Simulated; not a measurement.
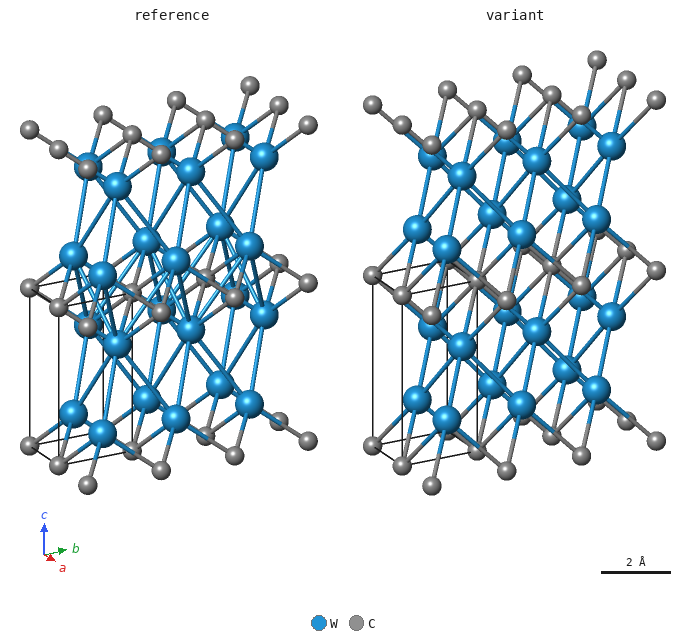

Left: a symmetric starting cell of W₂C. Right: the same structure after one change, at the same scale. The picture is a ball-and-stick view of the cell of the calculation, repeated 2 × 3 × 2 with one cell outlined, seen slightly off an axis.

Level of theory: DFT r2SCAN, scalar-relativistic, plane waves, PAW. Set-up: plane-wave cutoff 500 eV; k-point mesh 15 × 15 × 10; occupations gaussian; smearing width 0.1 eV; no spin polarisation.

What distinguishes the right structure from the left one?

Answer. The cell is strained by +7.9 % along c and +1.9 % across it (volume +12.0 %) and the W atoms are displaced by 0.33 Å relative to the cell. No relaxation follows. The starting cell wasn't computed here and needn't be at equilibrium, so the pressure needn't be due to the change alone.

What does the change do?

Answer. Some distances before and after: W–W 2.962 → 3.693 Å, W–W 2.908 → 2.568 Å, C–W 2.133 → 2.420 Å. The space group stays P-3m1 (No. 164). The pressure is −20.4 GPa (not all of it need come from the change, since the unchanged cell can be under pressure at this level too). The principal stresses (compression positive) are −29.0 GPa along c and −16.1 GPa across it. The largest forces, 5.1 eV/Å, act on 2 W atoms of the calculation's cell. The forces point straight back along the displacements (cosine −1.00).

Run time: the r2SCAN single point behind this (3 atoms in its input) took 8.1 s (wall time) on one thread (processor not recorded). The command was `dft run input.yaml --threads 1 --pin off --max-ram 1331MiB --backend cpu --events-out ev --progress --plain --runs-dir out`. The program was a development build.
